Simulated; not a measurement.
# Field-gradient calculation, with input and output: Al16HO23 (charge +1) (part 1 of 2)

- system: Al16HO23 (defect cell, 40 atoms in the cell, total charge +1)
- method: DFT, PBE, plane-wave PAW, default files, scalar-relativistic, no spin polarisation

The structure derives from an entry of the Crystallography Open Database. It belongs to a series of runs on one base structure; here: H on a O site, charge +1, host positions. Figures and captions count atoms from 1; the log counts them from 0 in places.

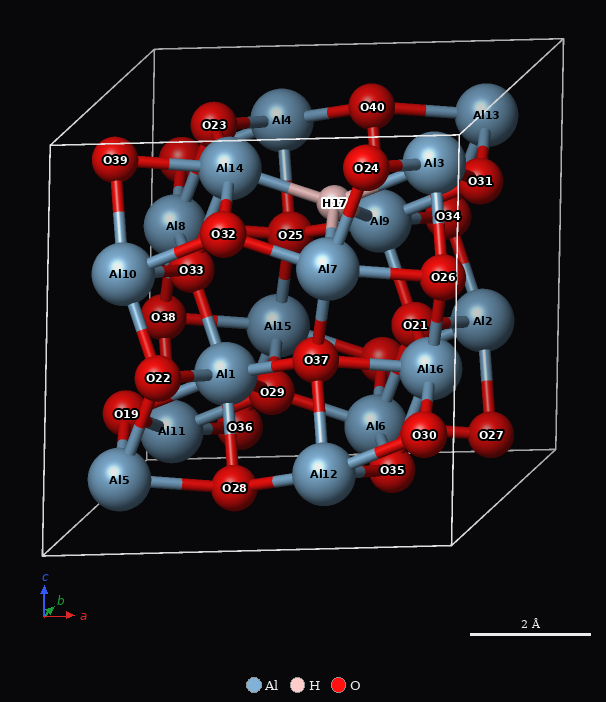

*The structure as given in the input (ball-and-stick view of the cell of the calculation, seen slightly off an axis; atoms are numbered from 1 in the order of the input).*

Near neighbours in the crystal (not all of them lie inside the picture): Al has 6 O at 1.85 to 1.97 Å; Al has 1 H at 1.85 to 1.97 Å and 5 O at 1.85 to 1.97 Å; H has 4 Al at 1.85 to 1.97 Å; O has 4 Al at 1.85 to 1.97 Å.

### Key numbers

- outcome: converged
- electrons treated: 186
- free energy: −21733.9070 eV
- Fermi energy: 10.338 eV
- gap on the k-point mesh: 5.38 eV
- pressure: 8.90 GPa
- field gradient V_zz (10²¹ V/m²): Al 0.60, Al 0.61, Al 2.00, Al 0.60, Al 0.61, Al 0.60, Al 2.00, Al 0.60 (the first 8 of 40 sites)
- largest force (length of the vector): 2.539 eV/Å
- hardware: 1 thread of Intel Xeon (Sapphire Rapids), 16 GiB of memory available, shared host
- wall time: 51 s
- peak memory: 0.81 GiB

### Input
```yaml
crystal:
  lattice:
    - [-4.7605, -2.7484759565, 4.3318666667]
    - [4.7605, -2.7484759565, 4.3318666667]
    - [0.0, 5.4969519129, 4.3318666667]
  atoms:
    - { symbol: Al, position: [0.35216, 0.35216, 0.35216] }
    - { symbol: Al, position: [0.85216, 0.85216, 0.35216] }
    - { symbol: Al, position: [0.85216, 0.35216, 0.85216] }
    - { symbol: Al, position: [0.35216, 0.85216, 0.85216] }
    - { symbol: Al, position: [0.14784, 0.14784, 0.14784] }
    - { symbol: Al, position: [0.64784, 0.64784, 0.14784] }
    - { symbol: Al, position: [0.64784, 0.14784, 0.64784] }
    - { symbol: Al, position: [0.14784, 0.64784, 0.64784] }
    - { symbol: Al, position: [0.64784, 0.64784, 0.64784] }
    - { symbol: Al, position: [0.14784, 0.14784, 0.64784] }
    - { symbol: Al, position: [0.14784, 0.64784, 0.14784] }
    - { symbol: Al, position: [0.64784, 0.14784, 0.14784] }
    - { symbol: Al, position: [0.85216, 0.85216, 0.85216] }
    - { symbol: Al, position: [0.35216, 0.35216, 0.85216] }
    - { symbol: Al, position: [0.35216, 0.85216, 0.35216] }
    - { symbol: Al, position: [0.85216, 0.35216, 0.35216] }
    - { symbol: H, position: [0.59666, 0.40334, 0.75] }
    - { symbol: O, position: [0.09666, 0.90334, 0.75] }
    - { symbol: O, position: [0.09666, 0.40334, 0.25] }
    - { symbol: O, position: [0.59666, 0.90334, 0.25] }
    - { symbol: O, position: [0.75, 0.59666, 0.40334] }
    - { symbol: O, position: [0.25, 0.09666, 0.40334] }
    - { symbol: O, position: [0.25, 0.59666, 0.90334] }
    - { symbol: O, position: [0.75, 0.09666, 0.90334] }
    - { symbol: O, position: [0.40334, 0.75, 0.59666] }
    - { symbol: O, position: [0.90334, 0.25, 0.59666] }
    - { symbol: O, position: [0.90334, 0.75, 0.09666] }
    - { symbol: O, position: [0.40334, 0.25, 0.09666] }
    - { symbol: O, position: [0.40334, 0.59666, 0.25] }
    - { symbol: O, position: [0.90334, 0.09666, 0.25] }
    - { symbol: O, position: [0.90334, 0.59666, 0.75] }
    - { symbol: O, position: [0.40334, 0.09666, 0.75] }
    - { symbol: O, position: [0.25, 0.40334, 0.59666] }
    - { symbol: O, position: [0.75, 0.90334, 0.59666] }
    - { symbol: O, position: [0.75, 0.40334, 0.09666] }
    - { symbol: O, position: [0.25, 0.90334, 0.09666] }
    - { symbol: O, position: [0.59666, 0.25, 0.40334] }
    - { symbol: O, position: [0.09666, 0.75, 0.40334] }
    - { symbol: O, position: [0.09666, 0.25, 0.90334] }
    - { symbol: O, position: [0.59666, 0.75, 0.90334] }
total_charge: 1
kpoints:
  mp_grid: { grid: [3, 3, 3] }
scf:
  occupations: { method: fermi_dirac, width: 0.01 }
hamiltonian:
  xc: pbe
  pseudopotentials: { kind: paw }
output:
  forces: true
  stress: true
  populations: true
  efg:
    quadrupole_moments_barn: { Al: 0.1466, H: 0.00285783, O: -0.02558 }
    contact_densities: true
```

Launched with:
```bash
dft run input.yaml --threads 1 --pin off --max-ram 3072MiB --backend cpu --events-out ev --progress --plain --runs-dir out
```

### Log
```
Engine: dft, x86_64-unknown-linux-gnu
Pseudopotentials: kind: paw
Pseudopotential: Al, paw, valence charge 3, recommended cutoff 420 eV (normal), Al.paw
Pseudopotential: H, paw, valence charge 1, recommended cutoff 420 eV (normal), H.paw
Pseudopotential: O, paw, valence charge 6, recommended cutoff 420 eV (normal), O.paw
Functional definition: PBE
  parameter kappa = 0.804
  parameter beta = 0.06672455060314922
  exchange = pbe_x(kappa = kappa, mu = beta*pi^2/3)
  correlation = pbe_c(beta = beta)
Crystal: 40 atoms, lattice volume = 340.072 Å³
Basis set: ecut = 420 eV, 6681 PW (Γ), exchange–correlation on 96×96×96 points (8 copies of the dense FFT grid, shifted against one another)
Bands: 133, of which v1, the nominal top of the filled ones, is band 93 counted from 1 (92 counted from 0)
Symmetry: 2 space group operations
Space group: C2 (ITA 5), of the structure as read, at distance tolerance 7.0e-5 Å
k-points: 10 of 27 (time reversal used)
Non-local potential: Al, projectors of the file, l = 0: 2, l = 1: 2, l = 2: 1
Non-local potential: H, projectors of the file, l = 0: 2, l = 1: 1
Non-local potential: O, projectors of the file, l = 0: 2, l = 1: 2, l = 2: 1
PAW form: soft (Blöchl's): semilocal exchange-correlation on the pseudo side does not see the compensation charge
PAW one-centre angular grid: Al, 110 points (default); XC on 64 Gauss nodes
PAW one-centre angular grid: H, 110 points (default); XC on 64 Gauss nodes
PAW one-centre angular grid: O, 110 points (default); XC on 64 Gauss nodes
Initial density: superposition of atomic densities (neutral atoms scaled as one to the charged cell's electrons: chi_scale 0, normalization atom), corrected by the library's trained network
Initial wavefunctions: pseudopotential atomic-orbital guess
Functional: x = pbe(κ = 0.804, μ = 0.2195149727645171), c = pbe(β = 0.06672455060314922)
SCF iter   1: F=—  HF=-21734.130747 eV  |F-HF|=—  |Δ(HF+E_count)|=         —  Δρ=1.26e-2  dr2=7.22e-1  ethr=1.77e-3  ⟨swp⟩=6.9  Hψ=6264  notcnv=0  defer=189
preconditioner: auto → Resta (q_TF=auto, 2.467 Å⁻¹)  ε∞=3.5  [insulator: Δε(μ)=6.027 eV  Ē_g=17.355 eV  σ=0.010 eV  W_gap=1.00  n_scr=86 (ndim 8)  ℏωp=27.5 eV  f_vac=0.000  D(μ)=0.00/eV (n_scr^D=0)  ε∞_Penn≈3.5]
SCF iter   2: F=—  HF=-21733.933352 eV  |F-HF|=—  |Δ(HF+E_count)|=   1.97e-1  Δρ=3.07e-3  dr2=8.79e-2  ethr=3.88e-4  ⟨swp⟩=2.8  Hψ=2333  notcnv=0  defer=360
SCF iter   3: F=—  HF=-21733.912777 eV  |F-HF|=—  |Δ(HF+E_count)|=   2.06e-2  Δρ=1.67e-3  dr2=2.20e-2  ethr=4.72e-5  ⟨swp⟩=2.7  Hψ=1723  notcnv=0  defer=360
SCF iter   4: F=—  HF=-21733.906821 eV  |F-HF|=—  |Δ(HF+E_count)|=   5.96e-3  Δρ=4.52e-4  dr2=5.61e-4  ethr=1.18e-5  ⟨swp⟩=3.0  Hψ=2198  notcnv=0  defer=360
SCF iter   5: F=—  HF=-21733.906878 eV  |F-HF|=—  |Δ(HF+E_count)|=   5.73e-5  Δρ=2.17e-4  dr2=1.10e-4  ethr=3.02e-7  ⟨swp⟩=2.0  Hψ=1893  notcnv=0  defer=360
SCF iter   6: F=—  HF=-21733.906851 eV  |F-HF|=—  |Δ(HF+E_count)|=   2.75e-5  Δρ=4.38e-5  dr2=4.38e-6  ethr=5.92e-8  ⟨swp⟩=2.3  Hψ=1873  notcnv=0  defer=360
SCF iter   7: F=—  HF=-21733.906983 eV  |F-HF|=—  |Δ(HF+E_count)|=   1.33e-4  Δρ=1.02e-5  dr2=2.66e-7  ethr=2.35e-9  ⟨swp⟩=2.0  Hψ=1900  notcnv=0  defer=360
SCF iter   8: F=-21733.906984 eV  HF=-21733.906984 eV  |F-HF|=6.77e-8  |Δ(HF+E_count)|=   2.39e-7  Δρ=6.46e-6  dr2=9.90e-8  ethr=5.38e-11  ⟨swp⟩=17.4  Hψ=8936  notcnv=0
SCF 1 converged in 8 iterations: F = -21733.906984 eV  dr2 = 9.90e-8
  greatest PAW one-centre occupation: 0.860 electrons in one spin orbital (limit 2), on the O atom at site 39 (counted from 0), in its partial waves of l = 0
```

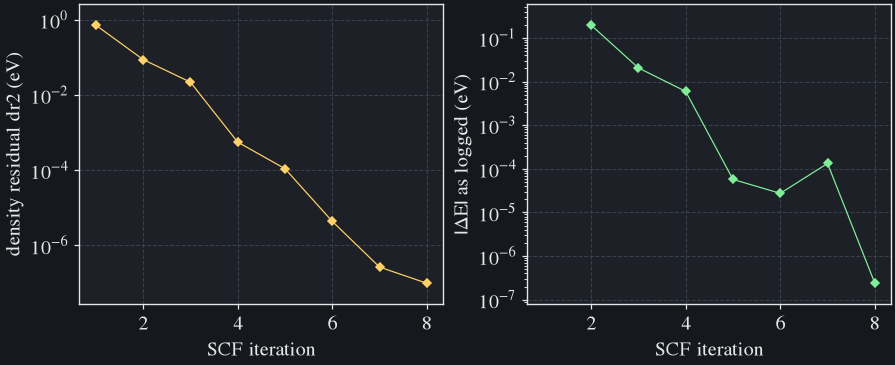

*Convergence of the self-consistent field: density residual dr2 and size of the energy change against the SCF iteration.*

The residual falls at every step.

```
SCF converged after 8 iterations
Free energy (F): -21733.906984 eV
Harris-Foulkes:  -21733.906984 eV  (|F-HF|=6.77e-8)
Internal energy: -21733.906984 eV  (E = F + TS)
E sigma→0 (E₀):  -21733.906984 eV
Fermi energy:    10.337522 eV
--- Per-component energies (eV) ---
  E_band       = 237.289148
  E_kinetic    = 4552.620111
  E_local      = -7858.653484  (includes V_loc(G=0)·N_el)
  E_nonlocal   = 1248.574404
  E_hartree    = 2941.681978
  E_xc         = -2379.097281
  E_vxc        = -2692.131344  (∫ρ·V_xc dr)
  E_paw        = -11127.669856  (= ΣΔE_a)
  E_vpaw       = -896.542684  (= ΣTr[D̂ρ^β])
  E_aug_tail   = 0.056670  (compensation charges beyond the density's cutoff)
  E_ewald      = -9111.419526
  E_smearing   = -0.000000  (= −TS)
  E_closure    = 0.000000  (closes the sum)
  E_deformation_potential = 18.512646  (in the stress; not in F)
  Σ components = -21733.906984   (vs F -21733.906984, Δ=0.00e0)
--- Forces (eV/Å), atoms counted from 1 ---
  atom   1  Al     0.28736155    -0.15067605    -0.26897286
  atom   2  Al     0.01127971    -0.22398109     0.12629924
  atom   3  Al    -1.90415308     0.02597808     1.67952795
  atom   4  Al     0.18956256     0.41032623    -0.02949109
  atom   5  Al     0.01127971     0.22398109    -0.12629924
  atom   6  Al     0.28736155     0.15067605     0.26897286
  atom   7  Al    -1.90415308    -0.02597808    -1.67952795
  atom   8  Al     0.18956256    -0.41032623     0.02949109
  atom   9  Al     1.14882618    -1.62392038     1.08178386
  atom  10  Al    -0.21316463     0.07850032    -0.13145925
  atom  11  Al     0.08933142     0.20094529     0.25195414
  atom  12  Al    -0.33086844     0.43517643     0.04728451
  atom  13  Al    -0.21316463    -0.07850032     0.13145925
  atom  14  Al     1.14882618     1.62392038    -1.08178386
  atom  15  Al     0.08933142    -0.20094529    -0.25195414
  atom  16  Al    -0.33086844    -0.43517643    -0.04728451
  atom  17  H      0.14800585     0.00000000     0.00000000
  atom  18  O     -0.07937186     0.00000000     0.00000000
  atom  19  O     -0.03413761     0.07651358    -0.02416847
  atom  20  O     -0.03413761    -0.07651358     0.02416847
  atom  21  O     -0.14794570     0.73454929    -0.07773066
  atom  22  O      0.09243941     0.00371595     0.20063850
  atom  23  O     -0.59499901    -0.40177331    -0.16117604
  atom  24  O      1.31302182    -0.73788595     0.06037635
  atom  25  O     -0.59499901     0.40177331     0.16117604
  atom  26  O      1.31302182     0.73788595    -0.06037635
  atom  27  O      0.09243941    -0.00371595    -0.20063850
  atom  28  O     -0.14794570    -0.73454929     0.07773066
  atom  29  O     -0.13758925     0.00000000     0.00000000
  atom  30  O      0.26583911     0.00000000     0.00000000
  atom  31  O      0.21777648     0.77672504    -1.01405394
  atom  32  O      0.21777648    -0.77672504     1.01405394
  atom  33  O     -0.46070484     0.10137905     0.64041014
  atom  34  O      0.05675176     0.22533703     0.09635232
  atom  35  O      0.24215026    -0.54760691    -0.80669757
  atom  36  O     -0.06097718    -0.12836403    -0.03510311
  atom  37  O      0.24215026     0.54760691     0.80669757
  atom  38  O     -0.06097718     0.12836403     0.03510311
  atom  39  O      0.05675176    -0.22533703    -0.09635232
  atom  40  O     -0.46070484    -0.10137905    -0.64041014
  max |Σ_I F_I| component: 1.49e-5 eV/Å
--- Stress (GPa, compression-positive) ---
        9.587729       0.000000       0.000000
        0.000000       8.713982      -0.347505
        0.000000      -0.347533       8.410697
  P = ⅓ Tr σ = 8.9041 GPa (89.041 kbar)
--- PAW observables at the nuclei: V_zz in 10²¹ V/m², potentials from the cell's mean, atoms counted from 1 ---
  atom   1  Al V_zz =    +0.603212   η = 0.5356   by run symmetry: allowed   C_q = +2.1383 MHz
            electrostatic potential = -1231.562659 V   contact ρ = 10078.369309 e/Å³
  atom   2  Al V_zz =    +0.611677   η = 0.2695   by run symmetry: allowed   C_q = +2.1683 MHz
            electrostatic potential = -1231.694169 V   contact ρ = 10078.350764 e/Å³
  atom   3  Al V_zz =    +1.998936   η = 0.2073   by run symmetry: allowed   C_q = +7.0858 MHz
            electrostatic potential = -1230.827108 V   contact ρ = 10078.877146 e/Å³
  atom   4  Al V_zz =    +0.604312   η = 0.7151   by run symmetry: allowed   C_q = +2.1421 MHz
            electrostatic potential = -1231.458683 V   contact ρ = 10078.349047 e/Å³
  atom   5  Al V_zz =    +0.611677   η = 0.2695   by run symmetry: allowed   C_q = +2.1683 MHz
            electrostatic potential = -1231.694169 V   contact ρ = 10078.350764 e/Å³
  atom   6  Al V_zz =    +0.603212   η = 0.5356   by run symmetry: allowed   C_q = +2.1383 MHz
            electrostatic potential = -1231.562659 V   contact ρ = 10078.369309 e/Å³
  atom   7  Al V_zz =    +1.998936   η = 0.2073   by run symmetry: allowed   C_q = +7.0858 MHz
            electrostatic potential = -1230.827108 V   contact ρ = 10078.877146 e/Å³
  atom   8  Al V_zz =    +0.604312   η = 0.7151   by run symmetry: allowed   C_q = +2.1421 MHz
            electrostatic potential = -1231.458683 V   contact ρ = 10078.349047 e/Å³
  atom   9  Al V_zz =    +2.876343   η = 0.2338   by run symmetry: allowed   C_q = +10.1960 MHz
            electrostatic potential = -1230.607740 V   contact ρ = 10078.931667 e/Å³
  atom  10  Al V_zz =    +0.733468   η = 0.6479   by run symmetry: allowed   C_q = +2.6000 MHz
            electrostatic potential = -1231.421658 V   contact ρ = 10078.329990 e/Å³
  atom  11  Al V_zz =    +0.568641   η = 0.3065   by run symmetry: allowed   C_q = +2.0157 MHz
            electrostatic potential = -1231.703006 V   contact ρ = 10078.338856 e/Å³
  atom  12  Al V_zz =    +0.682698   η = 0.4663   by run symmetry: allowed   C_q = +2.4200 MHz
            electrostatic potential = -1231.455281 V   contact ρ = 10078.361784 e/Å³
  atom  13  Al V_zz =    +0.733468   η = 0.6479   by run symmetry: allowed   C_q = +2.6000 MHz
            electrostatic potential = -1231.421658 V   contact ρ = 10078.329990 e/Å³
  atom  14  Al V_zz =    +2.876343   η = 0.2338   by run symmetry: allowed   C_q = +10.1960 MHz
            electrostatic potential = -1230.607740 V   contact ρ = 10078.931667 e/Å³
  atom  15  Al V_zz =    +0.568641   η = 0.3065   by run symmetry: allowed   C_q = +2.0157 MHz
            electrostatic potential = -1231.703006 V   contact ρ = 10078.338856 e/Å³
  atom  16  Al V_zz =    +0.682698   η = 0.4663   by run symmetry: allowed   C_q = +2.4200 MHz
            electrostatic potential = -1231.455281 V   contact ρ = 10078.361784 e/Å³
  atom  17  H  V_zz =    -0.512103   η = 0.7021   by run symmetry: allowed   C_q = -0.0354 MHz
            electrostatic potential = -44.557617 V   contact ρ = 3.137135 e/Å³
  atom  18  O  V_zz =    -4.254422   η = 0.5323   by run symmetry: allowed   C_q = +2.6315 MHz
            electrostatic potential = -625.439579 V   contact ρ = 2154.300706 e/Å³
  atom  19  O  V_zz =    -3.759592   η = 0.5015   by run symmetry: allowed   C_q = +2.3254 MHz
            electrostatic potential = -625.572028 V   contact ρ = 2154.319478 e/Å³
  atom  20  O  V_zz =    -3.759592   η = 0.5015   by run symmetry: allowed   C_q = +2.3254 MHz
            electrostatic potential = -625.572028 V   contact ρ = 2154.319478 e/Å³
  atom  21  O  V_zz =    -4.521073   η = 0.3646   by run symmetry: allowed   C_q = +2.7964 MHz
            electrostatic potential = -625.224318 V   contact ρ = 2154.490363 e/Å³
  atom  22  O  V_zz =    -3.900463   η = 0.4871   by run symmetry: allowed   C_q = +2.4125 MHz
            electrostatic potential = -625.527123 V   contact ρ = 2154.320701 e/Å³
  atom  23  O  V_zz =    -3.356049   η = 0.8815   by run symmetry: allowed   C_q = +2.0758 MHz
            electrostatic potential = -625.220552 V   contact ρ = 2154.530971 e/Å³
  atom  24  O  V_zz =    -4.831655   η = 0.4718   by run symmetry: allowed   C_q = +2.9885 MHz
            electrostatic potential = -624.890100 V   contact ρ = 2154.597059 e/Å³
  atom  25  O  V_zz =    -3.356049   η = 0.8815   by run symmetry: allowed   C_q = +2.0758 MHz
            electrostatic potential = -625.220552 V   contact ρ = 2154.530971 e/Å³
  atom  26  O  V_zz =    -4.831655   η = 0.4718   by run symmetry: allowed   C_q = +2.9885 MHz
            electrostatic potential = -624.890100 V   contact ρ = 2154.597059 e/Å³
```
